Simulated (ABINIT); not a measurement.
## ScF$_{3}$: geometry relaxation (part 2 of 3)

The same run, continued: ScF$_{3}$ (4 atoms in the cell); Kohn-Sham DFT of a periodic cell, LDA, PseudoDojo NC SR LDA v0.4.1 standard, no spin polarisation (ABINIT 10.8.3); cutoff 1142.88 eV, 5×5×5 k-mesh, fermi-dirac of 0.05 eV. The structure derives from an entry of the Crystallography Open Database.

Geometry of the input (Å; fractional positions):
```
4.0125  0.0000  0.0000
0.0000  4.0125  0.0000
0.0000  0.0000  4.0125
Sc 0.0000  0.0000  0.0000
F  0.0000  0.0000  0.5000
F  0.0000  0.5000  0.0000
F  0.5000  0.0000  0.0000
```

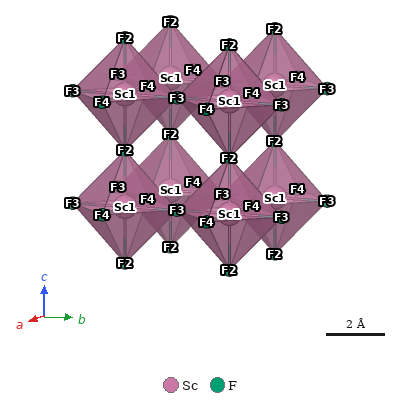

The geometry at step 2 of the log (polyhedral view of the cell of the calculation, seen slightly off an axis; polyhedra are completed across the faces of the cell; atoms are numbered from 1 in the order of the input).

## Output, continued
```
 Cartesian coordinates (xcart) [bohr]
  0.00000000000000E+00  0.00000000000000E+00  0.00000000000000E+00
  0.00000000000000E+00  0.00000000000000E+00  3.77903063941327E+00
  0.00000000000000E+00  3.77903063941327E+00  0.00000000000000E+00
  3.77903063941327E+00  0.00000000000000E+00  0.00000000000000E+00
 Reduced coordinates (xred)
  0.00000000000000E+00  0.00000000000000E+00  0.00000000000000E+00
  0.00000000000000E+00  0.00000000000000E+00  5.00000000000000E-01
  0.00000000000000E+00  5.00000000000000E-01  0.00000000000000E+00
  5.00000000000000E-01  0.00000000000000E+00  0.00000000000000E+00
 Cartesian forces (fcart) [Ha/bohr]; max,rms= 0.00000E+00 0.00000E+00 (free atoms)
 -0.00000000000000E+00 -0.00000000000000E+00 -0.00000000000000E+00
 -0.00000000000000E+00 -0.00000000000000E+00 -0.00000000000000E+00
 -0.00000000000000E+00 -0.00000000000000E+00 -0.00000000000000E+00
 -0.00000000000000E+00 -0.00000000000000E+00 -0.00000000000000E+00
 Gradient of E wrt nuclear positions in reduced coordinates (gred)
  0.00000000000000E+00  0.00000000000000E+00  0.00000000000000E+00
  0.00000000000000E+00  0.00000000000000E+00  0.00000000000000E+00
  0.00000000000000E+00  0.00000000000000E+00  0.00000000000000E+00
  0.00000000000000E+00  0.00000000000000E+00  0.00000000000000E+00
 Scale of Primitive Cell (acell) [bohr]
  7.55806127882653E+00  7.55806127882653E+00  7.55806127882653E+00
 Real space primitive translations (rprimd) [bohr]
  7.55806127882653E+00  0.00000000000000E+00  0.00000000000000E+00
  0.00000000000000E+00  7.55806127882653E+00  0.00000000000000E+00
  0.00000000000000E+00  0.00000000000000E+00  7.55806127882653E+00
 Unitary Cell Volume (ucvol) [Bohr^3]=  4.31748886555283E+02
 Angles (23,13,12)= [degrees]
  9.00000000000000E+01  9.00000000000000E+01  9.00000000000000E+01
 Lengths [Bohr]
  7.55806127882653E+00  7.55806127882653E+00  7.55806127882653E+00
 Stress tensor in cartesian coordinates (strten) [Ha/bohr^3]
  7.61140389576006E-05  0.00000000000000E+00  0.00000000000000E+00
  0.00000000000000E+00  7.61140389576023E-05  0.00000000000000E+00
  0.00000000000000E+00  0.00000000000000E+00  7.61140389576014E-05
 Total energy (etotal) [Ha]= -1.22422596903461E+02

 Difference of energy with previous step (new-old):
           Absolute (Ha)=-3.84463E-04
           Relative     =-3.14047E-06

--- Iteration: ( 3/50) Internal Cycle: (1/1)
--------------------------------------------------------------------------------

---SELF-CONSISTENT-FIELD CONVERGENCE--------------------------------------------

--- !BeginCycle
iteration_state: {dtset: 1, itime: 3, icycle: 1, }
solver: {iscf: 7, nstep: 80, nline: 4, wfoptalg: 0, }
tolerances: {tolvrs: 1.00E-12, }
...

     iter   Etot(hartree)      deltaE(h)  residm     vres2
 ETOT  1  -122.40589583993    -1.224E+02 9.243E-02 1.736E+02
 ETOT  2  -122.40457031650     1.326E-03 4.231E-03 7.755E+01
 ETOT  3  -122.41990102925    -1.533E-02 5.748E-04 1.876E+01
 ETOT  4  -122.42287679483    -2.976E-03 4.144E-04 1.714E+00
 ETOT  5  -122.42295912700    -8.233E-05 9.587E-04 3.048E-02
 ETOT  6  -122.42296040132    -1.274E-06 1.396E-03 5.725E-04
 ETOT  7  -122.42296042634    -2.502E-08 1.973E-03 1.062E-05
 ETOT  8  -122.42296042699    -6.509E-10 1.892E-03 8.591E-07
 ETOT  9  -122.42296042723    -2.425E-10 8.449E-04 9.989E-09
 ETOT 10  -122.42296042725    -1.545E-11 7.394E-04 3.697E-11
 ETOT 11  -122.42296042725     3.311E-12 3.063E-04 1.516E-11
 ETOT 12  -122.42296042724     3.411E-12 2.932E-04 5.127E-13

 At SCF step   12       vres2   =  5.13E-13 < tolvrs=  1.00E-12 =>converged.

 Cartesian components of stress tensor (hartree/bohr^3)
  sigma(1 1)= -3.84726152E-06  sigma(3 2)=  0.00000000E+00
  sigma(2 2)= -3.84726152E-06  sigma(3 1)=  0.00000000E+00
  sigma(3 3)= -3.84726152E-06  sigma(2 1)=  0.00000000E+00

--- !ResultsGS
iteration_state: {dtset: 1, itime: 3, icycle: 1, }
comment   : Summary of ground state results
lattice_vectors:
- [  7.5002046,   0.0000000,   0.0000000, ]
- [  0.0000000,   7.5002046,   0.0000000, ]
- [  0.0000000,   0.0000000,   7.5002046, ]
lattice_lengths: [   7.50020,    7.50020,    7.50020, ]
lattice_angles: [ 90.000,  90.000,  90.000, ] # degrees, (23, 13, 12)
lattice_volume:   4.2190953E+02
convergence: {deltae:  3.411E-12, res2:  5.127E-13, residm:  2.932E-04, diffor: null, }
etotal    :  -1.22422960E+02
entropy   :   0.00000000E+00
fermie    :   1.05298524E-01
cartesian_stress_tensor: # hartree/bohr^3
- [ -3.84726152E-06,   0.00000000E+00,   0.00000000E+00, ]
- [  0.00000000E+00,  -3.84726152E-06,   0.00000000E+00, ]
- [  0.00000000E+00,   0.00000000E+00,  -3.84726152E-06, ]
pressure_GPa:   1.1319E-01
xred      :
- [  0.0000E+00,   0.0000E+00,   0.0000E+00, Sc]
- [  0.0000E+00,   0.0000E+00,   5.0000E-01,  F]
- [  0.0000E+00,   5.0000E-01,   0.0000E+00,  F]
- [  5.0000E-01,   0.0000E+00,   0.0000E+00,  F]
cartesian_forces: # hartree/bohr
- [ -0.00000000E+00,  -0.00000000E+00,  -0.00000000E+00, ]
- [ -0.00000000E+00,  -0.00000000E+00,  -0.00000000E+00, ]
- [ -0.00000000E+00,  -0.00000000E+00,  -0.00000000E+00, ]
- [ -0.00000000E+00,  -0.00000000E+00,  -0.00000000E+00, ]
force_length_stats: {min:   0.00000000E+00, max:   0.00000000E+00, mean:   0.00000000E+00, }
...

 Integrated electronic density in atomic spheres:
 ------------------------------------------------
 Atom  Sphere_radius  Integrated_density
    1        2.00000          8.38175717
    2        2.00000          7.08144338
    3        2.00000          7.08144338
    4        2.00000          7.08144338

---OUTPUT-----------------------------------------------------------------------

 Cartesian coordinates (xcart) [bohr]
  0.00000000000000E+00  0.00000000000000E+00  0.00000000000000E+00
  0.00000000000000E+00  0.00000000000000E+00  3.75010229627054E+00
  0.00000000000000E+00  3.75010229627054E+00  0.00000000000000E+00
  3.75010229627054E+00  0.00000000000000E+00  0.00000000000000E+00
 Reduced coordinates (xred)
  0.00000000000000E+00  0.00000000000000E+00  0.00000000000000E+00
  0.00000000000000E+00  0.00000000000000E+00  5.00000000000000E-01
  0.00000000000000E+00  5.00000000000000E-01  0.00000000000000E+00
  5.00000000000000E-01  0.00000000000000E+00  0.00000000000000E+00
 Cartesian forces (fcart) [Ha/bohr]; max,rms= 0.00000E+00 0.00000E+00 (free atoms)
 -0.00000000000000E+00 -0.00000000000000E+00 -0.00000000000000E+00
 -0.00000000000000E+00 -0.00000000000000E+00 -0.00000000000000E+00
 -0.00000000000000E+00 -0.00000000000000E+00 -0.00000000000000E+00
 -0.00000000000000E+00 -0.00000000000000E+00 -0.00000000000000E+00
 Gradient of E wrt nuclear positions in reduced coordinates (gred)
  0.00000000000000E+00  0.00000000000000E+00  0.00000000000000E+00
  0.00000000000000E+00  0.00000000000000E+00  0.00000000000000E+00
  0.00000000000000E+00  0.00000000000000E+00  0.00000000000000E+00
  0.00000000000000E+00  0.00000000000000E+00  0.00000000000000E+00
 Scale of Primitive Cell (acell) [bohr]
  7.50020459254107E+00  7.50020459254107E+00  7.50020459254107E+00
 Real space primitive translations (rprimd) [bohr]
  7.50020459254107E+00  0.00000000000000E+00  0.00000000000000E+00
  0.00000000000000E+00  7.50020459254107E+00  0.00000000000000E+00
  0.00000000000000E+00  0.00000000000000E+00  7.50020459254107E+00
 Unitary Cell Volume (ucvol) [Bohr^3]=  4.21909525933122E+02
 Angles (23,13,12)= [degrees]
  9.00000000000000E+01  9.00000000000000E+01  9.00000000000000E+01
 Lengths [Bohr]
  7.50020459254107E+00  7.50020459254107E+00  7.50020459254107E+00
 Stress tensor in cartesian coordinates (strten) [Ha/bohr^3]
 -3.84726151634283E-06  0.00000000000000E+00  0.00000000000000E+00
  0.00000000000000E+00 -3.84726151634370E-06  0.00000000000000E+00
  0.00000000000000E+00  0.00000000000000E+00 -3.84726151632896E-06
 Total energy (etotal) [Ha]= -1.22422960427242E+02

 Difference of energy with previous step (new-old):
           Absolute (Ha)=-3.63524E-04
           Relative     =-2.96941E-06

--- Iteration: ( 4/50) Internal Cycle: (1/1)
--------------------------------------------------------------------------------

---SELF-CONSISTENT-FIELD CONVERGENCE--------------------------------------------

--- !BeginCycle
iteration_state: {dtset: 1, itime: 4, icycle: 1, }
solver: {iscf: 7, nstep: 80, nline: 4, wfoptalg: 0, }
tolerances: {tolvrs: 1.00E-12, }
...

     iter   Etot(hartree)      deltaE(h)  residm     vres2
 ETOT  1  -122.42291914391    -1.224E+02 8.505E-05 4.092E-01
 ETOT  2  -122.42291774947     1.394E-06 3.035E-05 1.766E-01
 ETOT  3  -122.42295482337    -3.707E-05 1.663E-05 4.065E-02
 ETOT  4  -122.42296109147    -6.268E-06 1.315E-05 4.057E-03
 ETOT  5  -122.42296127282    -1.813E-07 8.787E-06 6.814E-05
 ETOT  6  -122.42296127580    -2.981E-09 9.607E-06 8.938E-07
 ETOT  7  -122.42296127585    -4.937E-11 9.371E-06 9.027E-09
 ETOT  8  -122.42296127584     9.848E-12 1.070E-05 8.645E-10
 ETOT  9  -122.42296127585    -8.882E-12 1.013E-05 2.616E-11
 ETOT 10  -122.42296127585     2.615E-12 1.183E-05 1.214E-13

 At SCF step   10       vres2   =  1.21E-13 < tolvrs=  1.00E-12 =>converged.

 Cartesian components of stress tensor (hartree/bohr^3)
  sigma(1 1)=  1.18144785E-07  sigma(3 2)=  0.00000000E+00
  sigma(2 2)=  1.18144785E-07  sigma(3 1)=  0.00000000E+00
  sigma(3 3)=  1.18144785E-07  sigma(2 1)=  0.00000000E+00

--- !ResultsGS
iteration_state: {dtset: 1, itime: 4, icycle: 1, }
comment   : Summary of ground state results
lattice_vectors:
- [  7.5029279,   0.0000000,   0.0000000, ]
- [  0.0000000,   7.5029279,   0.0000000, ]
- [  0.0000000,   0.0000000,   7.5029279, ]
lattice_lengths: [   7.50293,    7.50293,    7.50293, ]
lattice_angles: [ 90.000,  90.000,  90.000, ] # degrees, (23, 13, 12)
lattice_volume:   4.2236927E+02
convergence: {deltae:  2.615E-12, res2:  1.214E-13, residm:  1.183E-05, diffor: null, }
etotal    :  -1.22422961E+02
entropy   :   0.00000000E+00
fermie    :   1.04574247E-01
cartesian_stress_tensor: # hartree/bohr^3
- [  1.18144785E-07,   0.00000000E+00,   0.00000000E+00, ]
- [  0.00000000E+00,   1.18144785E-07,   0.00000000E+00, ]
- [  0.00000000E+00,   0.00000000E+00,   1.18144785E-07, ]
pressure_GPa:  -3.4759E-03
xred      :
- [  0.0000E+00,   0.0000E+00,   0.0000E+00, Sc]
- [  0.0000E+00,   0.0000E+00,   5.0000E-01,  F]
- [  0.0000E+00,   5.0000E-01,   0.0000E+00,  F]
- [  5.0000E-01,   0.0000E+00,   0.0000E+00,  F]
cartesian_forces: # hartree/bohr
- [ -0.00000000E+00,  -0.00000000E+00,  -0.00000000E+00, ]
- [ -0.00000000E+00,  -0.00000000E+00,  -0.00000000E+00, ]
- [ -0.00000000E+00,  -0.00000000E+00,  -0.00000000E+00, ]
- [ -0.00000000E+00,  -0.00000000E+00,  -0.00000000E+00, ]
force_length_stats: {min:   0.00000000E+00, max:   0.00000000E+00, mean:   0.00000000E+00, }
...

 Integrated electronic density in atomic spheres:
 ------------------------------------------------
 Atom  Sphere_radius  Integrated_density
    1        2.00000          8.38227925
    2        2.00000          7.08207500
    3        2.00000          7.08207500
    4        2.00000          7.08207500

---OUTPUT-----------------------------------------------------------------------

 Cartesian coordinates (xcart) [bohr]
  0.00000000000000E+00  0.00000000000000E+00  0.00000000000000E+00
  0.00000000000000E+00  0.00000000000000E+00  3.75146392902098E+00
  0.00000000000000E+00  3.75146392902099E+00  0.00000000000000E+00
  3.75146392902098E+00  0.00000000000000E+00  0.00000000000000E+00
 Reduced coordinates (xred)
  0.00000000000000E+00  0.00000000000000E+00  0.00000000000000E+00
  0.00000000000000E+00  0.00000000000000E+00  5.00000000000000E-01
  0.00000000000000E+00  5.00000000000000E-01  0.00000000000000E+00
  5.00000000000000E-01  0.00000000000000E+00  0.00000000000000E+00
 Cartesian forces (fcart) [Ha/bohr]; max,rms= 0.00000E+00 0.00000E+00 (free atoms)
 -0.00000000000000E+00 -0.00000000000000E+00 -0.00000000000000E+00
 -0.00000000000000E+00 -0.00000000000000E+00 -0.00000000000000E+00
 -0.00000000000000E+00 -0.00000000000000E+00 -0.00000000000000E+00
 -0.00000000000000E+00 -0.00000000000000E+00 -0.00000000000000E+00
 Gradient of E wrt nuclear positions in reduced coordinates (gred)
  0.00000000000000E+00  0.00000000000000E+00  0.00000000000000E+00
  0.00000000000000E+00  0.00000000000000E+00  0.00000000000000E+00
  0.00000000000000E+00  0.00000000000000E+00  0.00000000000000E+00
  0.00000000000000E+00  0.00000000000000E+00  0.00000000000000E+00
 Scale of Primitive Cell (acell) [bohr]
  7.50292785804197E+00  7.50292785804197E+00  7.50292785804197E+00
 Real space primitive translations (rprimd) [bohr]
  7.50292785804197E+00  0.00000000000000E+00  0.00000000000000E+00
  0.00000000000000E+00  7.50292785804197E+00  0.00000000000000E+00
  0.00000000000000E+00  0.00000000000000E+00  7.50292785804197E+00
 Unitary Cell Volume (ucvol) [Bohr^3]=  4.22369268947617E+02
 Angles (23,13,12)= [degrees]
  9.00000000000000E+01  9.00000000000000E+01  9.00000000000000E+01
 Lengths [Bohr]
  7.50292785804197E+00  7.50292785804197E+00  7.50292785804197E+00
 Stress tensor in cartesian coordinates (strten) [Ha/bohr^3]
  1.18144785279592E-07  0.00000000000000E+00  0.00000000000000E+00
  0.00000000000000E+00  1.18144785276990E-07  0.00000000000000E+00
  0.00000000000000E+00  0.00000000000000E+00  1.18144785283061E-07
 Total energy (etotal) [Ha]= -1.22422961275849E+02

 Difference of energy with previous step (new-old):
           Absolute (Ha)=-8.48607E-07
           Relative     =-6.93176E-09

 At Broyd/MD step   4, gradients are converged :
  max grad (force/stress) = 1.1814E-05 < tolmxf= 2.0000E-05 ha/bohr (free atoms)

================================================================================

 ----iterations are completed or convergence reached----

 Mean square residual over all n,k,spin=   66.152E-09; max=  11.835E-06
 reduced coordinates (array xred) for    4 atoms
       0.000000000000      0.000000000000      0.000000000000
       0.000000000000      0.000000000000      0.500000000000
       0.000000000000      0.500000000000      0.000000000000
       0.500000000000      0.000000000000      0.000000000000
 rms dE/dt=  0.0000E+00; max dE/dt=  0.0000E+00; dE/dt below (all hartree)
    1       0.000000000000      0.000000000000      0.000000000000
    2       0.000000000000      0.000000000000      0.000000000000
    3       0.000000000000      0.000000000000      0.000000000000
    4       0.000000000000      0.000000000000      0.000000000000

 cartesian coordinates (angstrom) at end:
    1      0.00000000000000     0.00000000000000     0.00000000000000
    2      0.00000000000000     0.00000000000000     1.98518921741576
    3      0.00000000000000     1.98518921741576     0.00000000000000
    4      1.98518921741576     0.00000000000000     0.00000000000000

 cartesian forces (hartree/bohr) at end:
    1     -0.00000000000000    -0.00000000000000    -0.00000000000000
    2     -0.00000000000000    -0.00000000000000    -0.00000000000000
    3     -0.00000000000000    -0.00000000000000    -0.00000000000000
    4     -0.00000000000000    -0.00000000000000    -0.00000000000000
 frms,max,avg= 0.0000000E+00 0.0000000E+00   0.000E+00  0.000E+00  0.000E+00 h/b

 cartesian forces (eV/Angstrom) at end:
    1     -0.00000000000000    -0.00000000000000    -0.00000000000000
    2     -0.00000000000000    -0.00000000000000    -0.00000000000000
    3     -0.00000000000000    -0.00000000000000    -0.00000000000000
    4     -0.00000000000000    -0.00000000000000    -0.00000000000000
 frms,max,avg= 0.0000000E+00 0.0000000E+00   0.000E+00  0.000E+00  0.000E+00 e/A
 length scales=  7.502927858042  7.502927858042  7.502927858042 bohr
              =  3.970378434832  3.970378434832  3.970378434832 angstroms
 Fermi (or HOMO) energy (hartree) =   0.10457   Average Vxc (hartree)=  -0.33305
 Eigenvalues (hartree) for nkpt=  10  k points:
 kpt#   1, nband= 20, wtk=  0.00800, kpt=  0.0000  0.0000  0.0000 (reduced coord)
  -1.73944   -0.96774   -0.96774   -0.96774   -0.80311   -0.79282   -0.79282   -0.14515
  -0.14515   -0.14515   -0.10333   -0.10333   -0.10333   -0.10105   -0.10105   -0.10105
   0.15439    0.15439    0.15439    0.20364
      occupation numbers for kpt#   1
   2.00000    2.00000    2.00000    2.00000    2.00000    2.00000    2.00000    2.00000
   2.00000    2.00000    2.00000    2.00000    2.00000    2.00000    2.00000    2.00000
   0.00000    0.00000    0.00000    0.00000
 prteigrs : prtvol=0 or 1, do not print more k-points.

--- !EnergyTerms
iteration_state     : {dtset: 1, itime: 4, icycle: 1, }
comment             : Components of total free energy in Hartree
kinetic             :  6.59394064206128E+01
hartree             :  4.55080695322287E+01
xc                  : -2.42614444541769E+01
Ewald energy        : -6.50397950055570E+01
psp_core            :  2.15912878067320E+00
local_psp           : -1.40923330574529E+02
non_local_psp       : -5.80499597510045E+00
internal            : -1.22422961275849E+02
'-kT*entropy'       : -1.03369689624446E-14
total_energy        : -1.22422961275849E+02
total_energy_eV     : -3.33129848465389E+03
band_energy         : -1.64231155558680E+01
...

 Cartesian components of stress tensor (hartree/bohr^3)
  sigma(1 1)=  1.18144785E-07  sigma(3 2)=  0.00000000E+00
  sigma(2 2)=  1.18144785E-07  sigma(3 1)=  0.00000000E+00
  sigma(3 3)=  1.18144785E-07  sigma(2 1)=  0.00000000E+00

-Cartesian components of stress tensor (GPa)         [Pressure= -3.4759E-03 GPa]
- sigma(1 1)=  3.47593959E-03  sigma(3 2)=  0.00000000E+00
- sigma(2 2)=  3.47593959E-03  sigma(3 1)=  0.00000000E+00
- sigma(3 3)=  3.47593959E-03  sigma(2 1)=  0.00000000E+00

== END DATASET(S) ==============================================================
================================================================================

 -outvars: echo values of variables after computation  --------
            acell      7.5029278580E+00  7.5029278580E+00  7.5029278580E+00 Bohr
           etotal     -1.2242296128E+02
            fcart     -0.0000000000E+00 -0.0000000000E+00 -0.0000000000E+00
                      -0.0000000000E+00 -0.0000000000E+00 -0.0000000000E+00
                      -0.0000000000E+00 -0.0000000000E+00 -0.0000000000E+00
                      -0.0000000000E+00 -0.0000000000E+00 -0.0000000000E+00
           strten      1.1814478528E-07  1.1814478528E-07  1.1814478528E-07
                       0.0000000000E+00  0.0000000000E+00  0.0000000000E+00
           xangst      0.0000000000E+00  0.0000000000E+00  0.0000000000E+00
                       0.0000000000E+00  0.0000000000E+00  1.9851892174E+00
                       0.0000000000E+00  1.9851892174E+00  0.0000000000E+00
                       1.9851892174E+00  0.0000000000E+00  0.0000000000E+00
             xred      0.0000000000E+00  0.0000000000E+00  0.0000000000E+00
                       0.0000000000E+00  0.0000000000E+00  5.0000000000E-01
                       0.0000000000E+00  5.0000000000E-01  0.0000000000E+00
                       5.0000000000E-01  0.0000000000E+00  0.0000000000E+00
 Calculation completed.
```

## Trajectory as extended XYZ (Å, eV, eV/Å), 4 frames, from step=0 to step=3
```
4
Lattice="4.0125 0.0000 0.0000 0.0000 4.0125 0.0000 0.0000 0.0000 4.0125" Properties=species:S:1:pos:R:3:forces:R:3 step=0 energy=-3331.27811
Sc    0.0000    0.0000    0.0000    0.0000   0.0000   0.0000
F     0.0000    0.0000    2.0062    0.0000   0.0000   0.0000
F     0.0000    2.0062    0.0000    0.0000   0.0000   0.0000
F     2.0062    0.0000    0.0000    0.0000   0.0000   0.0000
4
Lattice="3.9996 0.0000 0.0000 0.0000 3.9996 0.0000 0.0000 0.0000 3.9996" Properties=species:S:1:pos:R:3:forces:R:3 step=1 energy=-3331.28857
Sc    0.0000    0.0000    0.0000    0.0000   0.0000   0.0000
F     0.0000    0.0000    1.9998    0.0000   0.0000   0.0000
F     0.0000    1.9998    0.0000    0.0000   0.0000   0.0000
F     1.9998    0.0000    0.0000    0.0000   0.0000   0.0000
4
Lattice="3.9689 0.0000 0.0000 0.0000 3.9689 0.0000 0.0000 0.0000 3.9689" Properties=species:S:1:pos:R:3:forces:R:3 step=2 energy=-3331.29846
Sc    0.0000    0.0000    0.0000    0.0000   0.0000   0.0000
F     0.0000    0.0000    1.9845    0.0000   0.0000   0.0000
F     0.0000    1.9845    0.0000    0.0000   0.0000   0.0000
F     1.9845    0.0000    0.0000    0.0000   0.0000   0.0000
4
Lattice="3.9704 0.0000 0.0000 0.0000 3.9704 0.0000 0.0000 0.0000 3.9704" Properties=species:S:1:pos:R:3:forces:R:3 step=3 energy=-3331.29848
Sc    0.0000    0.0000    0.0000    0.0000   0.0000   0.0000
F     0.0000    0.0000    1.9852    0.0000   0.0000   0.0000
F     0.0000    1.9852    0.0000    0.0000   0.0000   0.0000
F     1.9852    0.0000    0.0000    0.0000   0.0000   0.0000
```

Timing: the LDA cell relaxation behind this (4 atoms in its input) took 58 s of wall time on 4 MPI ranks of Intel Xeon 6975P-C (Granite Rapids). Command: `mpirun --bind-to none -np 4 abinit run.abi > log 2>&1`. The host was shared with other jobs.
